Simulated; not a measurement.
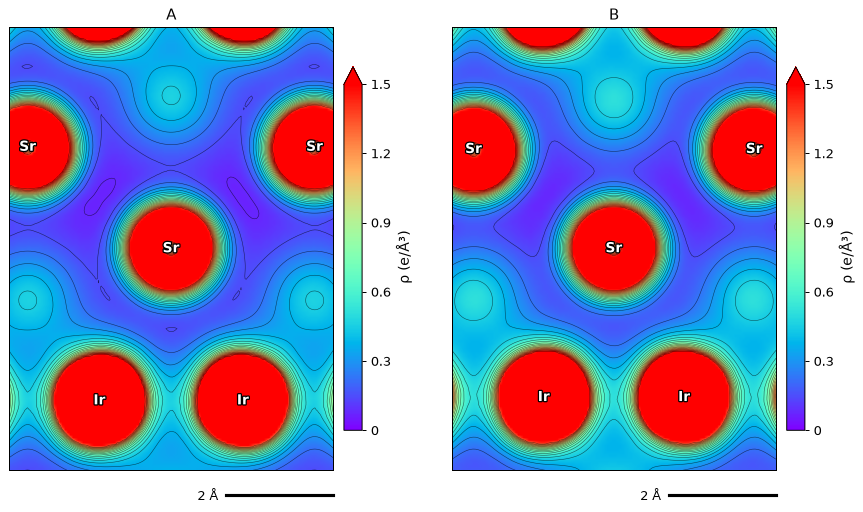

SrIr$_{2}$. The valence charge density (pseudo) of two cells that differ in size, on the (011̄) plane of each (indices in the axes of the calculation cell), at one length scale and on one colour scale; one has 17.0 and the other 18.2 Å³ an atom.

Method: DFT PBE, scalar-relativistic, plane waves, PAW.

The density is the valence pseudo-density of a PAW calculation; it isn't the true density close to the nuclei.

The larger cell:

```cif
data_structure
_symmetry_space_group_name_H-M 'P 1'
_symmetry_Int_Tables_number 1
_cell_length_a 5.3652
_cell_length_b 5.3652
_cell_length_c 5.3652
_cell_angle_alpha 60.000
_cell_angle_beta 60.000
_cell_angle_gamma 60.000
_cell_volume 109.20
loop_
_atom_site_label
_atom_site_type_symbol
_atom_site_fract_x
_atom_site_fract_y
_atom_site_fract_z
_atom_site_occupancy
Sr1 Sr 0.00000 0.00000 0.00000 1
Sr2 Sr 0.25000 0.25000 0.25000 1
Ir1 Ir 0.62500 0.62500 0.62500 1
Ir2 Ir 0.12500 0.62500 0.62500 1
Ir3 Ir 0.62500 0.62500 0.12500 1
Ir4 Ir 0.62500 0.12500 0.62500 1
```

The smaller cell: a = 5.249 Å, b = 5.249 Å, c = 5.249 Å, α = 60.00°, β = 60.00°, γ = 60.00°.

> Which panel shows the smaller cell, and what does the compression change?

Panel B is the smaller cell, by 6 % in volume. From the larger cell to the smaller, the shortest Sr–Sr contact goes from 3.29 to 3.21 Å, and the density at its midpoint from 0.07 to 0.08 e/Å³; Sr–Ir goes from 3.15 to 3.08 Å, and the density at its midpoint from 0.18 to 0.2 e/Å³; Ir–Ir goes from 2.68 to 2.62 Å, and the density at its midpoint from 0.46 to 0.51 e/Å³; the pressure goes from 11 to 26 GPa.

Cost: of two timed runs behind this (PBE single point; inputs of 6 atoms), the shorter needed 4.4 s of wall time and the longer 4.6 s, on 2 threads of Arm Neoverse V2. Launch command: `dft run input.yaml --threads 2 --pin off --max-ram 5120MiB --backend cpu --events-out ev --progress --plain --runs-dir out`. The hosts were shared with other jobs. The program was a development build.
